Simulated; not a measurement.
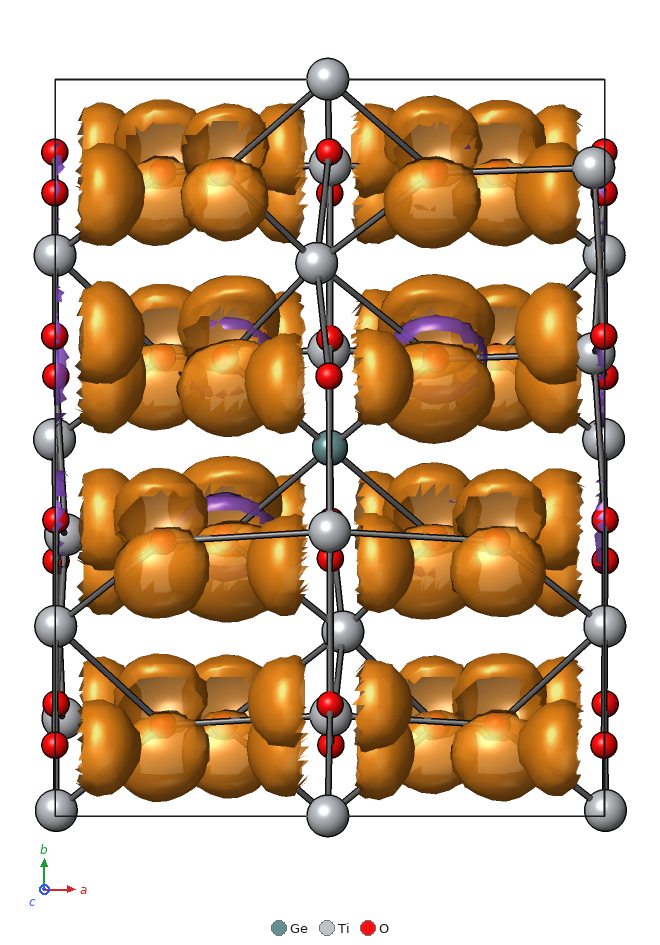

*Ge on a titanium site in TiO2 (48-site supercell, charge +1 at the neutral defect's positions). Change of density from the neutral defect, for each electron removed, positive where density is lost: orange surfaces at +0.004 and purple ones at −0.004 1/Å³, in the supercell (defect at the centre) seen along the c axis (the regions close to the nuclei are left out). Cores are masked to 0.8 Å (Ge), 1.0 Å (Ti) and 0.6 Å (O).*

Host space group Imma; k mesh 2×2×2, Gaussian smearing of 0.05 eV; spin-polarised; the charge is compensated by a uniform background, with no correction for the cell's size. The host cell comes from a database of computed structures, not from a measurement. Periodic copies of the defect are only 6.6 Å apart, so its states may overlap. The defect started at one place with small seeded moments; other sites and spin states weren't tried.

The calculation used DFT PBE, scalar-relativistic, plane waves, PAW.

In a PAW calculation such maps are meaningful between the atoms, not at the nuclei.

**Where does the charge come from or go?**

The map is the change of the whole density, so it holds the host's screening as well as the carrier: under 10 % of it stands above the even share that like atoms far from the site hold, and about 15 % lies on the seven atoms within 2.0 Å of the site, out of 48.
- Shares are sums over atomic cells sized by the Bader volumes.
- Semilocal functionals spread out holes in oxides and halides, where they can trap themselves on one or two anions.
- Neither charge state keeps a moment in this calculation; in the one with an odd electron count both spins share partly filled bands, which isn't shown to be the ground state.
- The charged cell has no gap at its Fermi level and the moment changes by less than the charge: the charge is exchanged largely with partly filled bands or levels, so in this small cell it isn't a clean charge state of the defect, whatever the isolated defect does.

Run times: 4 timed runs behind this (inputs of 48 atoms) needed 12 s to 7.3 min of wall time each, on 4 threads of AMD EPYC 7R43 (Zen 3). Launch command: `dft run input.yaml --threads 4 --pin off --max-ram 10240MiB --backend cpu --events-out ev --progress --plain --runs-dir out`. The machines were shared with other jobs. The program was a development build.
